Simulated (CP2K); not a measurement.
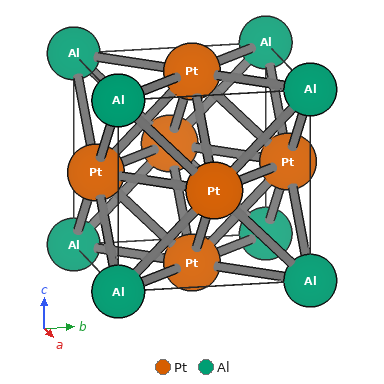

System: AlPt₃, space group Pm-3m (No. 221). The picture shows the conventional cell.

Starting cell:
```yaml
crystal:
  lattice:
    - [3.88993, 0.00000, 0.00000]
    - [0.00000, 3.88993, 0.00000]
    - [0.00000, 0.00000, 3.88993]
  atoms:
    - { symbol: Pt, position: [0.50000, 0.00000, 0.50000] }
    - { symbol: Pt, position: [0.50000, 0.50000, 0.00000] }
    - { symbol: Pt, position: [0.00000, 0.50000, 0.50000] }
    - { symbol: Al, position: [0.00000, 0.00000, 0.00000] }
```

Calculation (CP2K 2026.2): DFT in Gaussian orbitals with a plane-wave density, no spin polarisation; energies at scaled volumes of the given cell, shape and fractions fixed, counted from the fit's minimum, third-order Birch-Murnaghan fit. Level: PBEsol.

- k mesh: 7×7×7
- occupations: Fermi–Dirac
- smearing width: 0.01 eV
- potentials: GTH PBE with UZH TZVP basis
- density cutoff: 6123 eV
- program settings: ngrids 5, basis sets Pt TZVP-MOLOPT-PBE-GTH-q18, basis sets Al TZVP-MOLOPT-PBE-GTH-q3, cutoff ry 450 Ry, rel cutoff ry 60 Ry

What does the calculation give for the energy and pressure against volume? The volume takes the values 13.83, 14.13, 14.42, 14.72, 15.01, 15.30, 15.60 Å³/atom.

A third-order Birch–Murnaghan fit gives V0 = 14.57 Å³/atom, B0 = 254 GPa and B′ = 4.8. The energy is 33.05 meV/atom at volume 13.83 Å³/atom and 50.21 meV/atom at 15.60 Å³/atom; the lowest computed point is at volume 14.72 Å³/atom (1.09 meV/atom). The pressure falls from 15.11 GPa at volume 13.83 Å³/atom to −14.67 GPa at 15.60 Å³/atom, and changes sign near 14.58 Å³/atom.

```json
{"volume (Å³/atom)": "13.83", "energy (meV/atom)": "33.05", "pressure (GPa)": "15.11"}
{"volume (Å³/atom)": "14.13", "energy (meV/atom)": "11.51", "pressure (GPa)": "8.50"}
{"volume (Å³/atom)": "14.42", "energy (meV/atom)": "1.28", "pressure (GPa)": "2.74"}
{"volume (Å³/atom)": "14.72", "energy (meV/atom)": "1.09", "pressure (GPa)": "-2.42"}
{"volume (Å³/atom)": "15.01", "energy (meV/atom)": "9.82", "pressure (GPa)": "-7.00"}
{"volume (Å³/atom)": "15.30", "energy (meV/atom)": "26.50", "pressure (GPa)": "-11.07"}
{"volume (Å³/atom)": "15.60", "energy (meV/atom)": "50.21", "pressure (GPa)": "-14.67"}
```

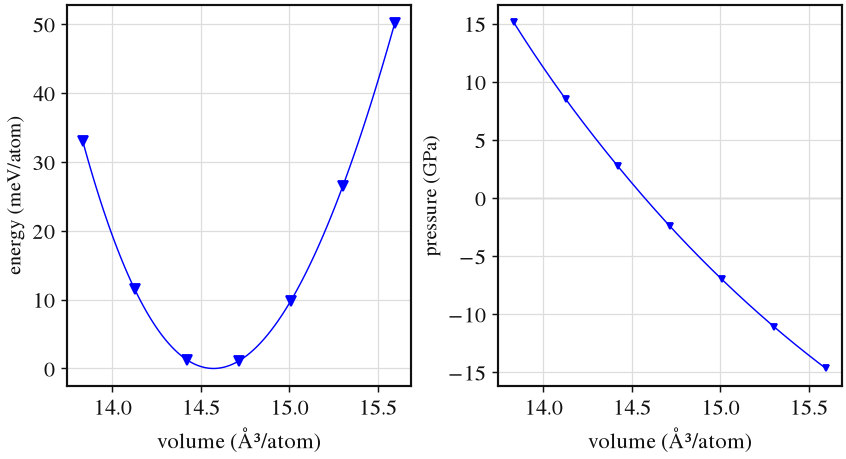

Caveats: spin-orbit coupling left out, heavy elements.

Time and hardware: the PBEsol equation of state behind this (4 atoms in its input) needed 8.1 min (wall time) on one thread of Arm Neoverse V2. The host was shared, so the time is rough.
